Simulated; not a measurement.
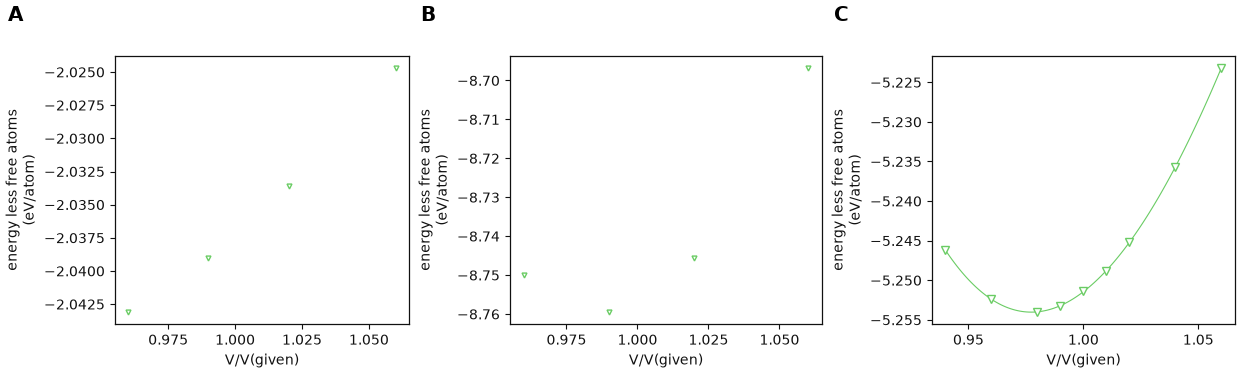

Each panel shows the energy less free atoms against V/V(given) for one of these solids: GeAs, I4mm (No. 107), 20.1 Å³/atom; Li, R-3m (No. 166), 21.1 Å³/atom; ZrPt₃, Pm-3m (No. 221), 15.9 Å³/atom.

Method: periodic Kohn-Sham DFT of a crystal at fixed atoms, scaled to the stated factor times the given cell; pressure positive in compression, energy less spherical unpolarised free atoms. Level: LDA.

Question: Match the panels to the solids.

Answer: A is Li (energy less free atoms from −2.0431 eV/atom to −2.0247 eV/atom); B is ZrPt₃ (energy less free atoms from −8.7595 eV/atom to −8.6968 eV/atom); C is GeAs (energy less free atoms from −5.2540 eV/atom to −5.2232 eV/atom, V0 19.67 Å³/atom, B0 81.3 GPa).

For GeAs, limits of the calculation: the atomic fractions, and in a volume scan the shape, are frozen while scaling, which makes layered, chain and framework solids too stiff.

For Li, limits of the calculation: the volumes run don't bracket the minimum of the energy, so any equilibrium value is extrapolated; the atomic fractions, and in a volume scan the shape, are frozen while scaling, which makes layered, chain and framework solids too stiff.

For ZrPt₃, limits of the calculation: no spin-orbit coupling on heavy atoms.

Cost: 17 timed runs behind this (inputs of 2 to 4 atoms) took 6.8 s to 2 min of wall time each (median 67 s), on one thread of Arm Neoverse V1 or Intel Xeon 6975P-C (Granite Rapids). Launch command of the longest: `dft run input.yaml --threads 1 --pin off --max-ram 4096MiB --backend cpu --events-out ev --progress --plain --runs-dir out`. The hosts were shared, and the program was a development build.
